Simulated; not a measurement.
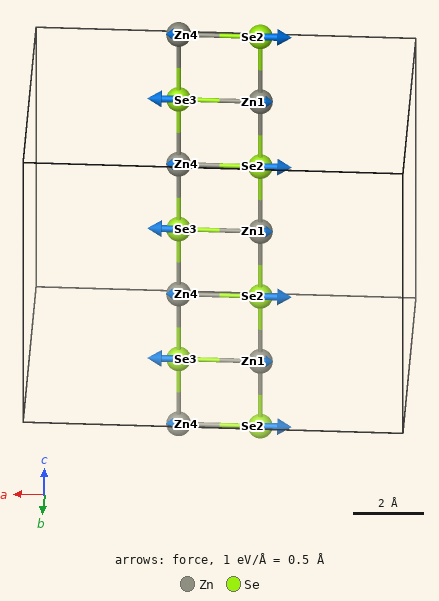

Starting geometry of a wire of composition ZnSe with the computed forces as blue arrows. Style: ball-and-stick. Shown: the 2 repeat of the cell, with the vacuum cut short, from a free direction.

Case: ladder chain of atoms.

Method: DFT PBE, scalar-relativistic, plane waves, PAW.

Input
```yaml
crystal:
  lattice:
    - [11.3, 0.0, 0.0]
    - [0.0, 9.3, 0.0]
    - [0.0, 0.0, 4.4675273633]
  atoms:
    - { symbol: Zn, position: [0.396218944, 0.5, 0.0], spin: 0.5 }
    - { symbol: Se, position: [0.396218944, 0.5, 0.5], spin: 0.5 }
    - { symbol: Se, position: [0.603781056, 0.5, 0.0], spin: 0.5 }
    - { symbol: Zn, position: [0.603781056, 0.5, 0.5], spin: 0.5 }
basis:
  ecutwfc: 420
kpoints:
  mp_grid: { grid: [1, 1, 15] }
hamiltonian:
  xc: pbe
scf:
  occupations: { method: gaussian, width: 0.05 }
output:
  forces: true
  stress: true
  eigenvalues: true
  populations: true
  write_density: true
  write_potential: true
  elf: true
  volumetric_format: npy
magnetization:
  spin_polarized: true
relax:
  adjacent_minimum: "off"
  f_tol: 0.01
  max_steps: 45
  cell: { fix: [a, b, alpha, beta, gamma], stress_tol: 0.03 }
```

Run as
```bash
dft run input.yaml --threads 2 --pin off --max-ram 5120MiB --backend cpu --events-out ev --progress --plain --runs-dir out
```

**What follows when this structure is relaxed?**

It isn't relaxed: the largest force vector, on Se atoms, is 1.80 eV/Å. The final displacements follow the starting forces only in part (cosine between the two patterns 0.58). The largest moves relative to the structure's centre, 0.70 Å, are those of Se2 and Se3. By element the largest moves are Se 0.70 Å, Zn 0.44 Å. Along the periodic axis the drawn cell goes c 8.935 → 8.329 Å (−6.8 %). Some distances before and after: Se2–Se3 3.239 → 4.287 Å, Se2–Zn4 2.345 → 2.608 Å, Se3–Zn4 2.234 → 2.374 Å. Bond angles that change, for instance: Se2–Zn1–Se2 180.0° → 122.6°, Zn1–Se2–Zn1 180.0° → 122.6°, Se2–Zn1–Se3 90.0° → 118.7°. After 9 accepted moves (11 points after the start) the energy has fallen by 1.459 eV per cell of the calculation. The largest force component goes from 1.8 to 0.0012 eV/Å. The line search rejected the trial step at point 7 of the run, counted from 0. The SCF was repeated once at an unchanged geometry on a basis and grid sized afresh for the cell, which shifted the energy by 2.0 meV per cell of the calculation at most. The program noted that the starting moments weren't kept.

Cost: the PBE cell relaxation behind this (4 atoms in its input) took 3.1 min on 2 threads of Arm Neoverse V1, with a peak memory of 0.81 GiB. The host was shared, and the program was a development build.
